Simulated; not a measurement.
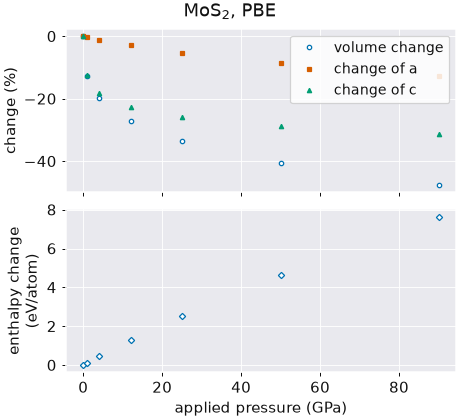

Computed with an electronic-structure code: volume, enthalpy and cell of a crystal along a series of hydrostatic pressures at zero temperature, keeping its symmetry; changes are against the given cell; the k mesh follows the cell and the gap; plane waves with PAW datasets, Γ-centred k mesh; energies extrapolated to zero smearing. Level: PBE, no spin polarisation.

```tsv
setting	value
wave cutoff	420 eV
occupations	Gaussian
k mesh at zero pressure	12×12×2
smearing width at zero pressure	0.02 eV
```

Cell as given: a = 3.185 Å, b = 3.185 Å, c = 14.808 Å, α = 90.00°, β = 90.00°, γ = 120.00°; 6 atoms.

Figure. Volume change, change of a, change of c and enthalpy change against applied pressure for MoS₂, space group P6_3/mmc (No. 194).

The change of b equals the change of a.

The volume change falls from 0.00 % at applied pressure 0 GPa to −47.50 % at 90 GPa. The change of a falls from 0.00 % at applied pressure 0 GPa to −12.63 % at 90 GPa. The change of c falls from 0.00 % at applied pressure 0 GPa to −31.22 % at 90 GPa. The enthalpy change rises from 0.00 eV/atom at applied pressure 0 GPa to 7.64 eV/atom at 90 GPa.

Note: a crossing between the sampled k points may be missed; the gap is small or closes, and spin-orbit coupling could change it; far from the equilibrium volume; narrow smearing for a metal; weakly bound, no dispersion correction.

Input of one of the runs behind the figure:
```
crystal:
  lattice:
    - [3.0681281473, 0.0, 0.0]
    - [-1.5340640736, 2.6570769176, 0.0]
    - [0.0, 0.0, 11.8150036947]
  atoms:
    - { symbol: Mo, position: [0.6666666667, 0.3333333333, 0.25] }
    - { symbol: Mo, position: [0.3333333333, 0.6666666667, 0.75] }
    - { symbol: S, position: [0.6666666667, 0.3333333333, 0.6209743383] }
    - { symbol: S, position: [0.3333333333, 0.6666666667, 0.3790256617] }
    - { symbol: S, position: [0.6666666667, 0.3333333333, 0.8790256617] }
    - { symbol: S, position: [0.3333333333, 0.6666666667, 0.1209743383] }
basis:
  ecutwfc: 420
kpoints:
  mp_grid: { grid: [12, 12, 4] }
hamiltonian:
  xc: pbe
scf:
  occupations: { method: gaussian, width: 0.02 }
output:
  forces: true
  stress: true
  eigenvalues: true
relax:
  adjacent_minimum: "off"
  f_tol: 0.008
  max_steps: 50
  cell: { stress_tol: 0.08, p_target: 12.0 }
```

Run as:
```bash
dft run input.yaml --threads 1 --pin off --max-ram 2560MiB --backend cpu --events-out ev --progress --plain --runs-dir out
```

Run times: 7 timed runs behind this (inputs of 6 atoms) needed 21 to 40 s of wall time each (median 29 s), on one thread of Intel Xeon 6975P-C (Granite Rapids) or Intel Xeon Platinum 8259CL (Skylake/Cascade Lake). Of these: PBE cell relaxation, 21 s. The hosts were shared, so the times are rough. The program was a development build.
